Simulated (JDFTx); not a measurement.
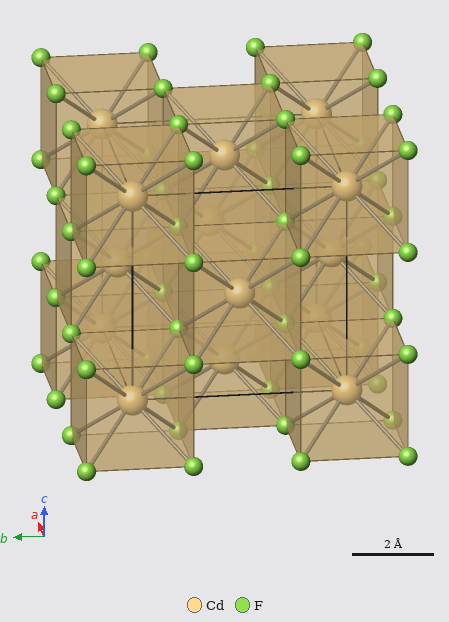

Figure 1. The input geometry (polyhedral view of the cell 4 times as large as that of the calculation, set on its symmetry axes, seen at an oblique angle; polyhedra are completed across the faces of the cell). An atom can appear more than once, as a periodic image.

# Band-structure run of CdF$_{2}$

The run: band-structure run of CdF$_{2}$ (Fm-3m, 3 atoms in the cell). Method and program: Kohn-Sham DFT of a periodic cell, LDA, PseudoDojo-SR-LDA-0.4.1-standard, no spin polarisation (JDFTx 1.7.0 (patched build)).

The structure derives from an entry of the Crystallography Open Database.

Output
```
*************** JDFTx 1.7.0 (patched build) ***************

Input parsed successfully to the following command list (including defaults):
[... the input with its defaults ...]

---------- Initializing the Grid ----------
R =
[            0      5.09092      5.09092  ]
[      5.09092            0      5.09092  ]
[      5.09092      5.09092            0  ]
unit cell volume = 263.888
G =
[  -0.617097   0.617097   0.617097  ]
[   0.617097  -0.617097   0.617097  ]
[   0.617097   0.617097  -0.617097  ]
Minimum fftbox size, Smin = [  68  68  68  ]
Chosen fftbox size, S = [  70  70  70  ]

---------- Initializing tighter grid for wavefunction operations ----------
R =
[            0      5.09092      5.09092  ]
[      5.09092            0      5.09092  ]
[      5.09092      5.09092            0  ]
unit cell volume = 263.888
G =
[  -0.617097   0.617097   0.617097  ]
[   0.617097  -0.617097   0.617097  ]
[   0.617097   0.617097  -0.617097  ]
Minimum fftbox size, Smin = [  48  48  48  ]
Chosen fftbox size, S = [  48  48  48  ]

---------- Exchange Correlation functional ----------
Initalized Slater LDA exchange.
Initalized Perdew-Wang LDA correlation.

---------- Setting up pseudopotentials ----------
Width of ionic core gaussian charges (only for fluid interactions / plotting) set to 0

Reading pseudopotential file 'pseudo/Cd.upf':
  'Cd' pseudopotential, 'SLA  PW   NOGX NOGC' functional
  Generated using ONCVPSP code by D. R. Hamann
  20 valence electrons, 4 orbitals, 6 projectors, 1001 radial grid points, with lMax = 2
    4S    l: 0   occupation:  2.0   eigenvalue: -3.889722
    4P    l: 1   occupation:  6.0   eigenvalue: -2.461797
    4D    l: 2   occupation: 10.0   eigenvalue: -0.437264
    5S    l: 0   occupation:  2.0   eigenvalue: -0.218845
  Core radius for overlap checks: 1.32 bohrs.

Reading pseudopotential file 'pseudo/F.upf':
  'F' pseudopotential, 'SLA  PW   NOGX NOGC' functional
  Generated using ONCVPSP code by D. R. Hamann
  7 valence electrons, 2 orbitals, 5 projectors, 824 radial grid points, with lMax = 2
    2S    l: 0   occupation:  2.0   eigenvalue: -1.089583
    2P    l: 1   occupation:  5.0   eigenvalue: -0.415093
  Core radius for overlap checks: 1.56 bohrs.

Initialized 2 species with 3 total atoms.

Folded 50 k-points by 1x1x1 to 50 k-points.

---------- Setting up k-points, bands, fillings ----------
No reducable k-points.
Computing the number of bands and number of electrons
Calculating initial fillings.
nElectrons:  34.000000   nBands: 24   nStates: 50

----- Setting up reduced wavefunction bases (one per k-point) -----
average nbasis = 4589.280 , ideal nbasis = 4590.591

---------- Setting up ewald sum ----------
Optimum gaussian width for ewald sums = 2.161118 bohr.
Real space sum over 1331 unit cells with max indices [  5  5  5  ]
Reciprocal space sum over 3375 terms with max indices [  7  7  7  ]

---------- Allocating electronic variables ----------
Reading n from file 'run.n' ... done
Initializing wave functions:  linear combination of atomic orbitals
Note: number of bands (24) exceeds available atomic orbitals (18)

----------- Band structure minimization -------------
Minimization will be done independently for each quantum number.

---- Minimization of quantum number:     0  [ +0.0000000 +0.0000000 +0.0000000 ]  0.040000000 ----
BandDavidson: Iter:   0  Eband: -0.097474397501202
BandDavidson: Iter:   1  Eband: -0.139662912852593  dEband: -4.218852e-02
BandDavidson: Iter:   2  Eband: -0.149426580856201  dEband: -9.763668e-03
BandDavidson: Iter:   3  Eband: -0.151355085257967  dEband: -1.928504e-03
[... 658 lines of inner loops ...]
BandDavidson: Iter:  10  Eband: -0.155190299723739  dEband: -1.185025e-06
BandDavidson: Iter:  11  Eband: -0.155191003255594  dEband: -7.035319e-07
BandDavidson: Converged (dEband<1.000000e-06)
	FillingsUpdate:  mu: +0.280521480  nElectrons: 34.000000

Dumping 'bands.eigStats' ...
	eMin: -3.382078 at state 0 ( [ +0.000000 +0.000000 +0.000000 ] spin 0 )
	HOMO: +0.224087 at state 33 ( [ +0.500000 +0.250000 -0.250000 ] spin 0 )
	mu  : +0.280521
	LUMO: +0.327754 at state 0 ( [ +0.000000 +0.000000 +0.000000 ] spin 0 )
	eMax: +1.020845 at state 14 ( [ +0.281250 +0.281250 -0.437500 ] spin 0 )
	HOMO-LUMO gap: +0.103667
	Optical gap  : +0.120959 at state 0 ( [ +0.000000 +0.000000 +0.000000 ] spin 0 )
Done!
```

This output came from the following input.

Input
```
lattice \
    0.0000000000     2.6940000000     2.6940000000 \
    2.6940000000     0.0000000000     2.6940000000 \
    2.6940000000     2.6940000000     0.0000000000
latt-scale 1.889726124626 1.889726124626 1.889726124626
coords-type Lattice
ion Cd     0.0000000000     0.0000000000     0.0000000000 1
ion F      0.7500000000     0.7500000000     0.7500000000 1
ion F      0.2500000000     0.2500000000     0.2500000000 1

ion-species pseudo/Cd.upf
ion-species pseudo/F.upf
elec-cutoff 51 408
elec-ex-corr lda-PW
elec-smearing Fermi 0.0018374661
elec-n-bands 24
electronic-minimize nIterations 30 energyDiffThreshold 1e-06
davidson-band-ratio 1.3
forces-output-coords Cartesian
include path.kpoints
symmetries none
fix-electron-density run.$VAR

dump-name bands.$VAR
dump End Ecomponents EigStats BandEigs Kpoints Forces
```

File path.kpoints
```
kpoint +0.0000000000 +0.0000000000 +0.0000000000 0.020000000000
kpoint +0.0714285714 +0.0000000000 +0.0714285714 0.020000000000
kpoint +0.1428571429 +0.0000000000 +0.1428571429 0.020000000000
kpoint +0.2142857143 +0.0000000000 +0.2142857143 0.020000000000
kpoint +0.2857142857 +0.0000000000 +0.2857142857 0.020000000000
kpoint +0.3571428571 +0.0000000000 +0.3571428571 0.020000000000
kpoint +0.4285714286 +0.0000000000 +0.4285714286 0.020000000000
kpoint +0.5000000000 +0.0000000000 +0.5000000000 0.020000000000
kpoint +0.5000000000 +0.0833333333 +0.5833333333 0.020000000000
kpoint +0.5000000000 +0.1666666667 +0.6666666667 0.020000000000
kpoint +0.5000000000 +0.2500000000 +0.7500000000 0.020000000000
kpoint +0.4375000000 +0.3125000000 +0.7500000000 0.020000000000
kpoint +0.3750000000 +0.3750000000 +0.7500000000 0.020000000000
kpoint +0.3281250000 +0.3281250000 +0.6562500000 0.020000000000
kpoint +0.2812500000 +0.2812500000 +0.5625000000 0.020000000000
kpoint +0.2343750000 +0.2343750000 +0.4687500000 0.020000000000
kpoint +0.1875000000 +0.1875000000 +0.3750000000 0.020000000000
kpoint +0.1406250000 +0.1406250000 +0.2812500000 0.020000000000
kpoint +0.0937500000 +0.0937500000 +0.1875000000 0.020000000000
kpoint +0.0468750000 +0.0468750000 +0.0937500000 0.020000000000
kpoint +0.0000000000 +0.0000000000 +0.0000000000 0.020000000000
kpoint +0.0833333333 +0.0833333333 +0.0833333333 0.020000000000
kpoint +0.1666666667 +0.1666666667 +0.1666666667 0.020000000000
kpoint +0.2500000000 +0.2500000000 +0.2500000000 0.020000000000
kpoint +0.3333333333 +0.3333333333 +0.3333333333 0.020000000000
kpoint +0.4166666667 +0.4166666667 +0.4166666667 0.020000000000
kpoint +0.5000000000 +0.5000000000 +0.5000000000 0.020000000000
kpoint +0.5250000000 +0.4500000000 +0.5250000000 0.020000000000
kpoint +0.5500000000 +0.4000000000 +0.5500000000 0.020000000000
kpoint +0.5750000000 +0.3500000000 +0.5750000000 0.020000000000
kpoint +0.6000000000 +0.3000000000 +0.6000000000 0.020000000000
kpoint +0.6250000000 +0.2500000000 +0.6250000000 0.020000000000
kpoint +0.5625000000 +0.2500000000 +0.6875000000 0.020000000000
kpoint +0.5000000000 +0.2500000000 +0.7500000000 0.020000000000
kpoint +0.5000000000 +0.2916666667 +0.7083333333 0.020000000000
kpoint +0.5000000000 +0.3333333333 +0.6666666667 0.020000000000
kpoint +0.5000000000 +0.3750000000 +0.6250000000 0.020000000000
kpoint +0.5000000000 +0.4166666667 +0.5833333333 0.020000000000
kpoint +0.5000000000 +0.4583333333 +0.5416666667 0.020000000000
kpoint +0.5000000000 +0.5000000000 +0.5000000000 0.020000000000
kpoint +0.4791666667 +0.4791666667 +0.5416666667 0.020000000000
kpoint +0.4583333333 +0.4583333333 +0.5833333333 0.020000000000
kpoint +0.4375000000 +0.4375000000 +0.6250000000 0.020000000000
kpoint +0.4166666667 +0.4166666667 +0.6666666667 0.020000000000
kpoint +0.3958333333 +0.3958333333 +0.7083333333 0.020000000000
kpoint +0.3750000000 +0.3750000000 +0.7500000000 0.020000000000
kpoint +0.6250000000 +0.2500000000 +0.6250000000 0.020000000000
kpoint +0.5833333333 +0.1666666667 +0.5833333333 0.020000000000
kpoint +0.5416666667 +0.0833333333 +0.5416666667 0.020000000000
kpoint +0.5000000000 +0.0000000000 +0.5000000000 0.020000000000
```

Launch command:
```bash
jdftx -c 1 -i bands.in -o bands.out
```

Results in brief

```tsv
quantity	value
outcome	converged
space group (tolerance 0.01 Å)	Fm-3m (225)
electrons treated	34
gap on the band path	2.82 eV
hardware	1 thread of AMD EPYC (Zen 3), 32 GiB of memory available, shared host
wall time	45 s
peak memory	0.15 GiB
```
